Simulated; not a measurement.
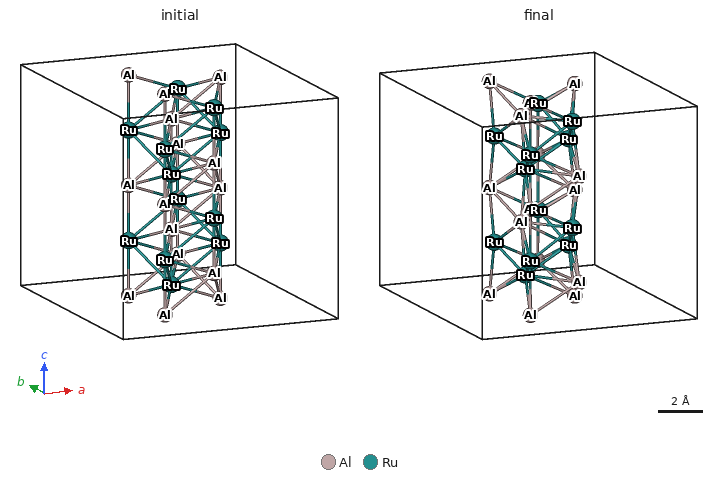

The structure of a wire of composition AlRu before (left) and after (right) a relaxation, at one scale.

The picture is a ball-and-stick view of the 2 repeat of the cell, with the vacuum cut short, seen slightly off an axis.

Case: wire along [1 1 1], 12 atoms a period.

Method: DFT PBEsol, scalar-relativistic, plane waves, PAW. Settings: plane-wave cutoff 420 eV; k-point mesh 1 × 1 × 11; occupations gaussian; smearing width 0.05 eV; no spin polarisation; cell relaxed at fixed a, b, alpha, beta, gamma; force threshold 0.02 eV/Å; at most 45 steps.

### Summarise the run.

Over 8 accepted moves (10 points after the start) the energy falls by 2.362 eV per cell of the calculation. Largest force component: 1.8 eV/Å at the start, 0.016 eV/Å at the end. The line search rejected the trial step at point 6 of the run, counted from 0. At 1 point the geometry stayed and the basis and grid were re-selected for the new cell (energy shift of 1.9 meV per cell of the calculation at most each time). The atom that moves furthest relative to the centre of the atoms is an Al atom (0.68 Å). Largest moves by element: Al 0.68 Å, Ru 0.55 Å. Along the periodic axis the drawn cell goes c 10.311 → 9.917 Å (−3.8 %). Some distances before and after: Ru–Ru 2.976 → 2.454 Å, Ru–Ru 2.976 → 2.527 Å, Al–Ru 2.578 → 2.906 Å, Al–Al 2.976 → 2.694 Å. Among the angles between lasting bonds that change: Al–Ru–Al 70.5° → 100.7°, Al–Ru–Al 109.5° → 130.0°, Ru–Al–Ru 180.0° → 165.2°.

Limits of the set-up: the k-point mesh may be coarse for a cell with partly filled bands.

Cost: the PBEsol cell relaxation behind this (12 atoms in its input) took 3.2 min of wall time on 4 threads of Arm Neoverse V1, with a peak memory of 1.6 GiB. Command: `dft run input.yaml --threads 4 --pin off --max-ram 11264MiB --backend cpu --events-out ev --progress --plain --runs-dir out`. The host was shared, so the time is rough. The program was a development build.
